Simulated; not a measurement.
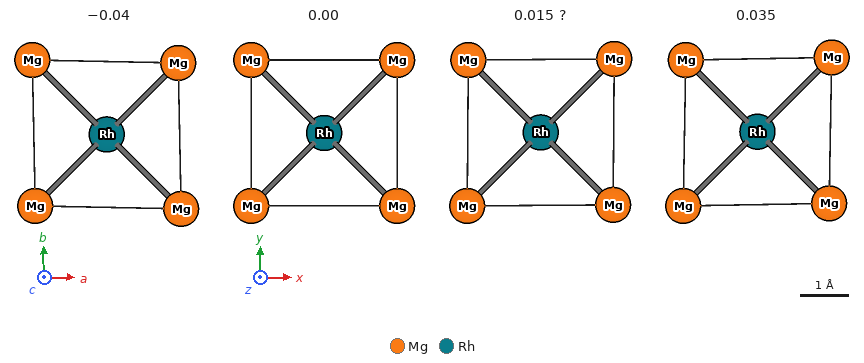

A scan of solid MgRh (Pm-3m): the cell is strained in shear in the xy plane, with the atoms kept at their fractional coordinates. x, y and z are the Cartesian axes of the input. Style: ball-and-stick. Shown: the cell of the calculation, along the c axis.

Level of theory: DFT PBEsol, scalar-relativistic, plane waves, PAW. Settings: plane-wave cutoff 420 eV; k-point mesh 16 × 16 × 16; occupations gaussian; smearing width 0.15 eV; no spin polarisation. Energies (free energies at the smearing named) are counted from the cell as listed in its source, which wasn't relaxed.

| engineering shear strain | E − E(ref) (meV/atom) |
| --- | --- |
| −0.040 | 5.76 |
| −0.020 | 1.44 |
| 0.000 | 0.00 |
| 0.005 | 0.09 |
| 0.010 | 0.36 |
| 0.015 | ? |
| 0.025 | 2.25 |
| 0.030 | 3.25 |
| 0.035 | 4.41 |

### Fill in the missing row.

A straight line between the two neighbours gives 0.99 meV/atom. A cubic through the four nearest rows (0.005, 0.010, 0.025, 0.030) gives, with Lagrange weights, (−0.3000)(0.09) + (1.0000)(0.36) + (0.5000)(2.25) + (−0.2000)(3.25) = 0.81 meV/atom. The calculation gives 0.81 meV/atom, so the cubic is right to the digits shown and the straight line 0.18 meV/atom too high, as the curve bends upwards here.

The whole profile:

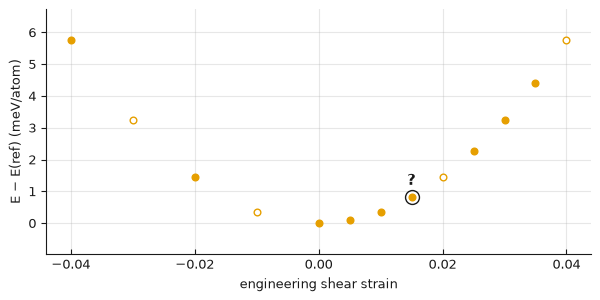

Cost: 9 of the runs behind this (PBEsol single point; inputs of 2 atoms) took 5.6 to 17 s of wall time each (median 16 s), on one thread of Arm Neoverse V1. Launch command: `dft run input.yaml --threads 1 --pin off --max-ram 2560MiB --backend cpu --events-out ev --progress --plain --runs-dir out`. The hosts were shared, and the program was a development build.
